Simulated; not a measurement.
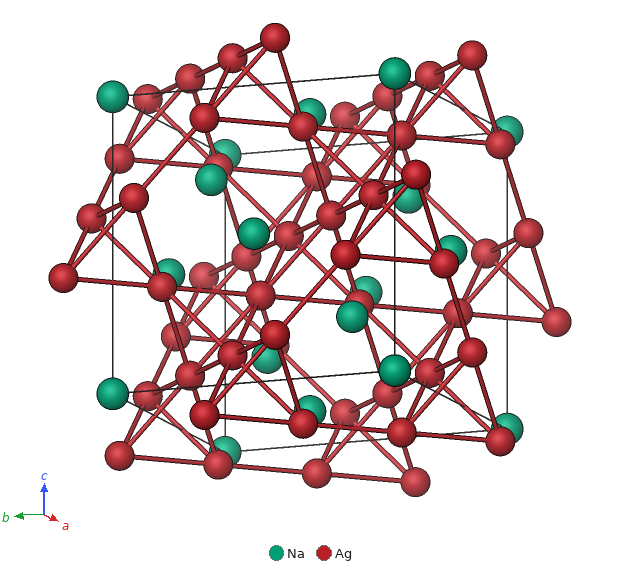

NaAg₂ (space group Fd-3m, No. 227). Coordinates: a calculation's input that goes back to an entry of the Crystallography Open Database (an earlier step may have relaxed or displaced it).

Bonds are taken as Ag–Ag below 3.2 Å; Na is left out of the net, as the electropositive filling of the structure; no other contact counts. Atoms with one bond or none are removed and atoms with two bonds are replaced by edges, until no such atom is left.

Question: What kind of net remains, and which atoms are its nodes?

Answer: A uninodal 6-connected, three-periodic net: Ag is a 6-connected node.

Question: Does the net have a name?

Answer: It is the crs net, known from the B net of the cubic Laves phase and of pyrochlore.

Question: Is the net interpenetrated?

Answer: It is a single net, without interpenetration.

Question: How many nodes does the smallest cycle have?

Answer: Three.

Cost: the run behind this (6 atoms in its input) needed 34 s on 2 threads of Intel Xeon Platinum 8488C (Sapphire Rapids), with a peak memory of 0.62 GiB. The host was shared, and the program was a development build.
